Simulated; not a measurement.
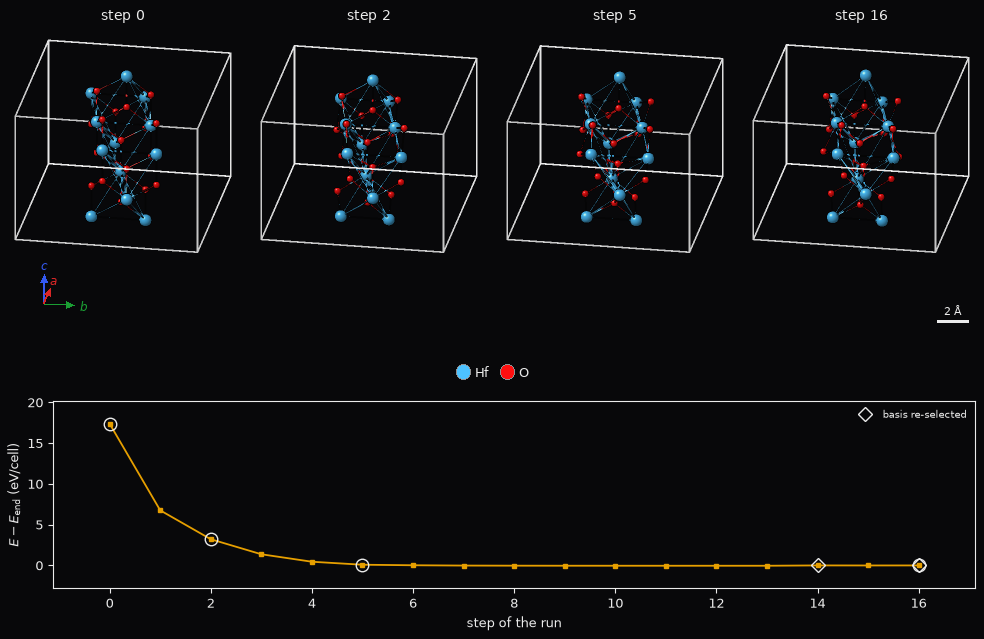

Frames of a relaxation of a wire of composition HfO$_{2}$, marked on the history of the run. Style: ball-and-stick. Shown: the cell of the calculation, with the vacuum cut short, from a free direction.

Case: wire along [1 1 1], 27 atoms a period.

Theory: DFT PBEsol, scalar-relativistic, plane waves, PAW. Set-up: plane-wave cutoff 420 eV; k-point mesh 1 × 1 × 4; occupations gaussian; smearing width 0.05 eV; no spin polarisation; cell relaxed at fixed a, b, alpha, beta, gamma; force threshold 0.02 eV/Å; at most 45 steps.

### What happens along the run?

The largest moves relative to the centre of the atoms, 0.78 Å, are those of O atoms. By element the largest moves are O 0.78 Å, Hf 0.70 Å. Along the periodic axis the drawn cell goes c 8.736 → 8.417 Å (−3.7 %). Among the contacts that change: Hf–O 2.184 → 3.086 Å, Hf–O 2.184 → 2.929 Å, Hf–Hf 3.567 → 2.976 Å, Hf–Hf 3.567 → 3.110 Å. Near contacts open, among them: Hf–O (2.18 → 2.93 Å), Hf–O (2.18 → 3.09 Å). Among the angles between lasting bonds that change: Hf–O–Hf 109.5° → 130.2°, Hf–O–Hf 109.5° → 91.0°, Hf–O–Hf 109.5° → 92.0°. After 14 accepted moves (16 points after the start) the energy has fallen by 17.388 eV per cell of the calculation. Largest force component: 5.7 eV/Å at the start, 0.017 eV/Å at the end. At 2 points the geometry stayed and the basis and grid were re-selected for the new cell (energy shift of 40.4 meV per cell of the calculation at most each time). Cost: 7.9 min on 4 threads of Intel(R) Xeon(R) Platinum 8375C CPU @ 2.90GHz (Ice Lake), with other jobs on the host, peak memory 3.5 GiB. Energy changes below include the shifts from bases selected anew. From step 0 to 2: Hf atoms move most (0.38 Å), energy −14.171 eV per cell of the calculation. From step 2 to 5: O atoms move most (0.55 Å), energy −3.132 eV per cell of the calculation. From step 5 to 16: O atoms move most (0.21 Å), energy −85.4 meV per cell of the calculation.

```tsv
step	E − E(0), meV/atom	largest force component, eV/Å	note
0	0.00	5.7148	
1	-393.59	4.0846	
2	-524.85	2.3050	
3	-593.23	1.0648	
4	-627.20	0.4376	
5	-640.84	0.5350	
6	-643.22	0.4837	
7	-644.62	0.1636	
8	-645.11	0.0900	
9	-645.34	0.0521	
10	-645.39	0.0267	
11	-645.44	0.0241	
12	-645.44	0.0249	
13	-645.45	0.0043	
14	-643.95	0.0047	same geometry, new basis
15	-644.17	0.0168	
16	-644.01	0.0170	same geometry, new basis
```
